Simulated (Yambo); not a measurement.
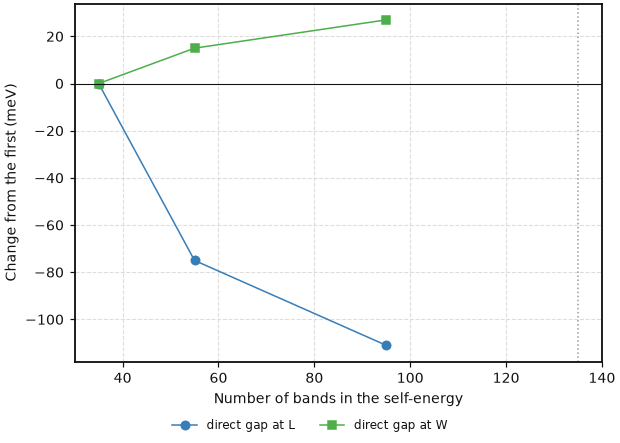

G0W0 gaps of rocksalt SnTe, space group Fm-3m, 2 atoms in the primitive cell (cubic a = 6.302 Å) as the number of bands in the self-energy is raised, all else fixed. Method: PBEsol, PseudoDojo 0.4.1 SR PBEsol standard, no spin polarisation, no spin-orbit coupling, 4×4×4 k mesh, 1088 eV cutoff, Fermi-Dirac smearing of 0.05 eV (Yambo).

| number of bands in the self-energy | direct gap at L (eV) | direct gap at W (eV) |
| --- | --- | --- |
| 35 | 0.207 | 1.760 |
| 55 | 0.132 | 1.775 |
| 95 | 0.096 | 1.787 |

> Estimate the values at 135 (dotted line), and the limit.

Lines in 1/N (N being the number of bands in the self-energy) through the last three points give 0.072 eV for the direct gap at L and 1.791 eV for the direct gap at W. The run gives 0.088 and 1.789 eV. The same form through the last three runs, this one included, points to 0.05 and 1.80 eV in the limit of this setting.

The k mesh is coarse (spacing up to 0.43 Å⁻¹), so the values aren't converged. The potentials hold a filled d shell without the s and p states of that shell, which can shift GW gaps by tenths of an eV, either way. The plasmon-pole model is rough for a metal. The ground state has no gap, which makes the many-body step unreliable. Spin-orbit coupling is left out, which matters for Te and Sn. The settings that aren't varied aren't converged either.

Timing: 4 timed runs behind this (inputs of 2 atoms) took 28 to 79 s of wall time each, on one thread of Arm Neoverse V1. The hosts were shared with other jobs. The ground-state runs before Yambo's aren't counted.
